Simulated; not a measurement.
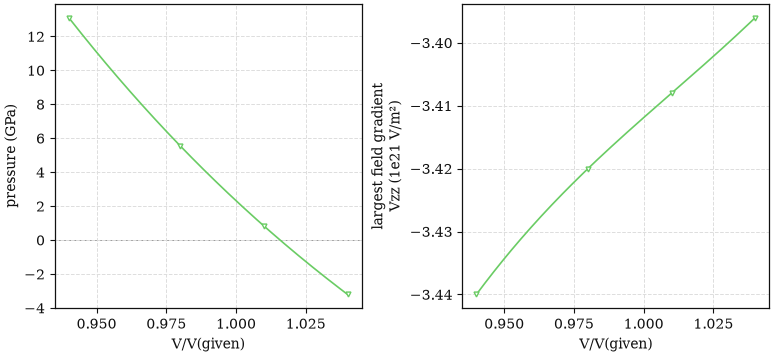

Plotted: pressure and largest field gradient Vzz against V/V(given) for TiSi₂, space group Fddd (No. 70).

Cell as given: a = 5.926 Å, b = 4.884 Å, c = 4.760 Å, α = 75.82°, β = 53.04°, γ = 51.14°; 6 atoms.

Computed with an electronic-structure code: periodic Kohn-Sham DFT of a crystal at fixed atoms, scaled to the stated factor times the given cell; pressure positive in compression. Level: PBE.

- method: frozen-core PAW
- relativity: scalar
- k mesh: 8×8×8
- occupations: Fermi–Dirac
- smearing width: 0.08 eV
- wave cutoff: 420 eV
- PAW set: soft_2

V(given) is 13.96 Å³/atom.

### Read off the course of the pressure.

It falls from 13.1 GPa at V/V(given) 0.94 to −3.2 GPa at 1.04, and changes sign near 1.02.

### What does the largest field gradient Vzz do across the range?

It rises from −3.440 1e21 V/m² at V/V(given) 0.94 to −3.396 1e21 V/m² at 1.04.

Keep in mind: no gap: field gradients move with the k mesh; the atomic fractions, and in a volume scan the shape, are frozen while scaling, which makes layered, chain and framework solids too stiff.

Timing: 4 timed runs behind this (inputs of 6 atoms) needed 3.5 to 4.7 s of wall time each, on 2 threads of Intel Xeon 6975P-C (Granite Rapids). Launch command: `dft run input.yaml --threads 2 --pin off --max-ram 6144MiB --backend cpu --events-out ev --progress --plain --runs-dir out`. The hosts were shared with other jobs. The program was a development build.
